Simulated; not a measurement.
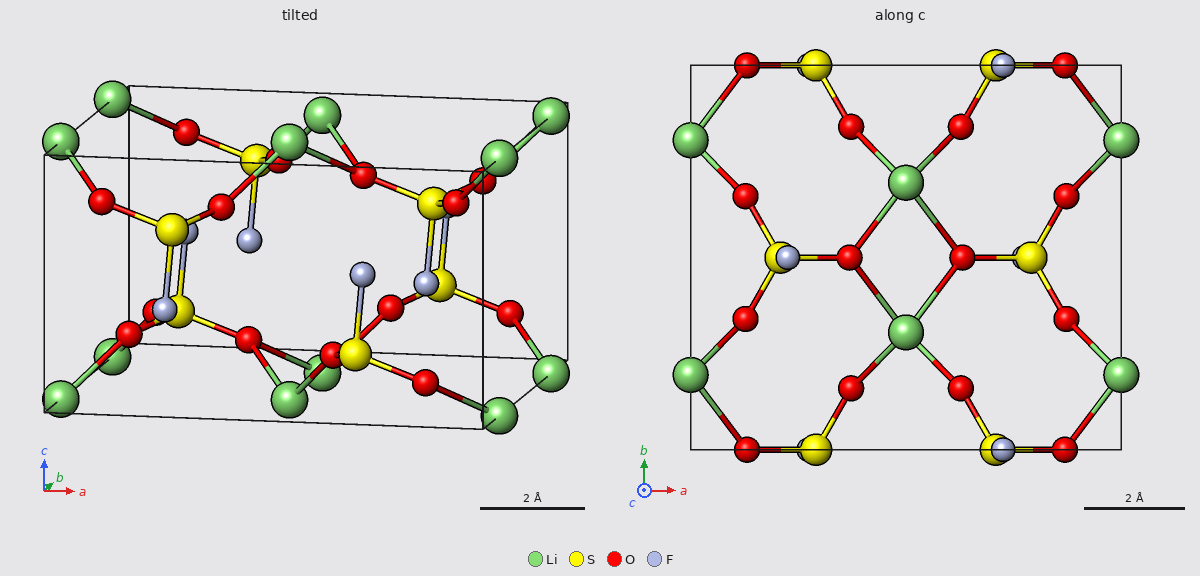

Ball-and-stick model, viewed slightly off an axis and along the c axis. One conventional unit cell is framed, with atoms on its boundary repeated. Cell: a = 8.67 Å, b = 7.74 Å, c = 5.06 Å, α = 90.00°, β = 90.00°, γ = 90.00°.

About the cell: it is a structure as deposited in the Crystallography Open Database, scaled to 104.7 % of the listed volume, and it is unrelaxed. The program was used for an electronic-structure calculation on it.

Explain the picture.

Answer. Chemical formula LiSO$_{3}$F. The symmetry is that of C2/m (No. 12), on a base-centred monoclinic lattice. The cell comprises 4 formula units: 4 Li, 4 S, 12 O, 4 F. The Li atoms are each bonded to four O in a distorted tetrahedral arrangement at about 1.9 to 2.1 Å. S bonds to three O and one F in a distorted tetrahedral arrangement (about 1.5 Å to O, 1.6 Å to F). F is surrounded by one S at about 1.6 Å. O takes two kinds of site: 8j with one Li and one S in a bent arrangement (about 1.9 Å to Li, 1.4 Å to S); 4i with two Li and one S (about 2.1 Å to Li, 1.5 Å to S). The contacts within bonding distance build LiSO3F layers parallel to (001).

Level of theory and settings: unnamed code, DFT, PAW plane waves, r2SCAN, an energy cutoff of 500 eV, k-points about 0.25 Å⁻¹ apart, Methfessel-Paxton smearing of 0.2 eV, no spin polarisation.

What is the electronic character?

Answer. An insulator at this level, with a gap of 6.50 eV on the k-mesh.

What net charge does each kind of atom have (Bader)?

Answer. Li +0.93 e; S +4.05 e; O -1.42 e; F -0.72 e.

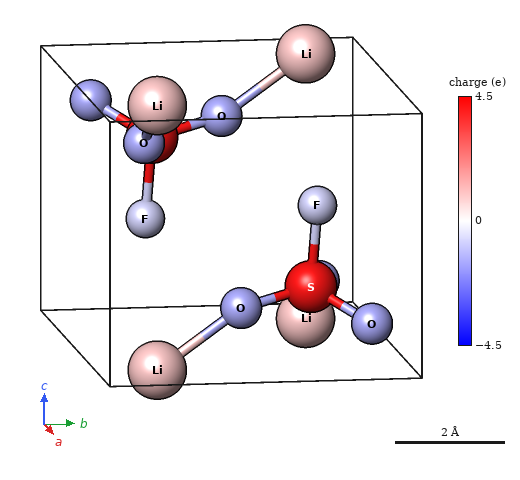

The atoms coloured by those charges. The run's cell of 12 atoms is drawn, so axes and origin can differ from the first picture.

Can this geometry be taken as optimised?

Answer. No. The largest force is 0.89 eV/Å, on O. The pressure is -3.6 GPa, so the cell would contract.

The run behind this (12 atoms in its input) needed 2.8 min on one thread (processor not recorded). The program was a development build.
